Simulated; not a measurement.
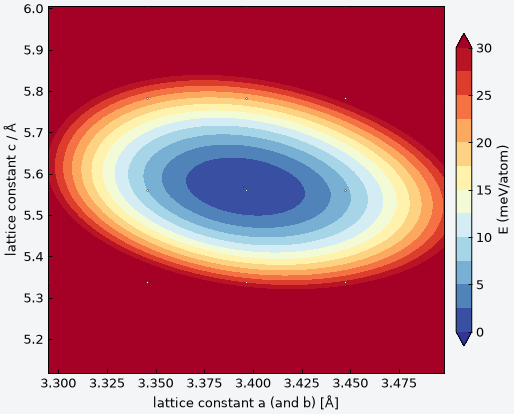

InGaN₂ (P3m1, No. 156; 4 atoms in the cell). The energy is mapped over the lattice constants a and c of the conventional cell. Coordinates scanned: (1) lattice constant a (and b); (2) lattice constant c. Nothing is relaxed (fractional coordinates fixed). The scan uses a 5 × 5 grid. Points are written as (first, second). Energies: meV/atom, counted from the lowest grid point. The band gap closes in part of the range. The calculation used DFT PBE, scalar-relativistic, plane waves, PAW. Settings: cutoff 520 eV, k-mesh 12×12×6 in the order of the run's cell vectors, gaussian smearing 0.03 eV, no spin polarisation.

In the figure: filled contours, dots at the grid points, one colour for all values above the top of the scale. Between grid points the surface is interpolated.

> Where is the minimum, and how stiff is the well along each coordinate?

The interpolated minimum is at lattice constant a (and b) ≈ 3.396 Å, lattice constant c ≈ 5.561 Å. The curvatures there are about 22 eV/Å² and 3.7 eV/Å², with a cross term of about 2 eV/Å² (per cell of 4 atoms). Round the minimum the valley is somewhat tilted: raising lattice constant a (and b) shifts the best value of lattice constant c downwards (coupling k₁₂/√(k₁₁k₂₂) about 0.2).

PAW datasets: the set soft_1.

Timing: the run behind this (4 atoms in its input) took 15 min (wall time) on one thread of Arm Neoverse N1. Command: `dft run input.yaml --threads 1 --pin off --max-ram 2048MiB --backend cpu --events-out ev --progress --plain --runs-dir out`. The host was shared, so the time is rough. The program was a development build.
